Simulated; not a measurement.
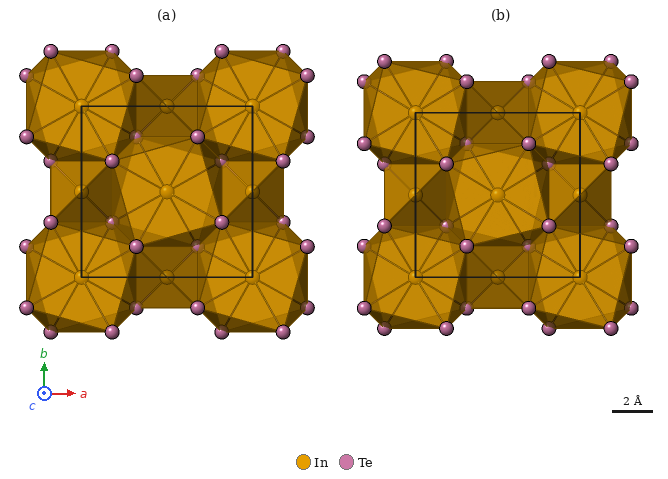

The structure of solid InTe (set up in I4/mcm) before (left) and after (right) a relaxation, at one scale.

A polyhedral model of the conventional cell (2 times the calculation's cell), seen along the c axis. Lengths and directions refer to the drawn axes.

These are results of DFT PBEsol, scalar-relativistic, plane waves, PAW, not measurements. Settings: plane-wave cutoff 420 eV; k-point mesh 6 × 6 × 6; occupations gaussian; smearing width 0.1 eV; no spin polarisation; cell and atoms relaxed; force threshold 0.005 eV/Å; at most 80 steps.

Q: Summarise the run.

A: After 4 accepted moves (5 points after the start) the energy has fallen by 0.154 eV per cell of the calculation. Largest force component: 0.08 eV/Å at the start, 0.005 eV/Å at the end. The pressure goes from −1.59 to 0.00 GPa. The SCF was repeated once at an unchanged geometry on a basis and grid sized afresh for the cell, which shifted the energy by 4.2 meV per cell of the calculation at most. The largest moves relative to the cell, 0.11 Å, are those of Te atoms. In stays in place. The volume changes by −8.9 %, with a = b 8.618 → 8.292 Å (−3.8 %), c 7.201 → 7.084 Å (−1.6 %). Near-neighbour distances that change, for instance: In–Te 3.643 → 3.500 Å. The space group stays I4/mcm (No. 140).

Cost: the PBEsol cell relaxation behind this (8 atoms in its input) needed 1.9 min on 2 threads of Arm Neoverse V2, with a peak memory of 0.83 GiB. Launch command: `dft run input.yaml --threads 2 --pin off --max-ram 7168MiB --backend cpu --events-out ev --progress --plain --runs-dir out`. The host was shared with other jobs. The program was a development build.
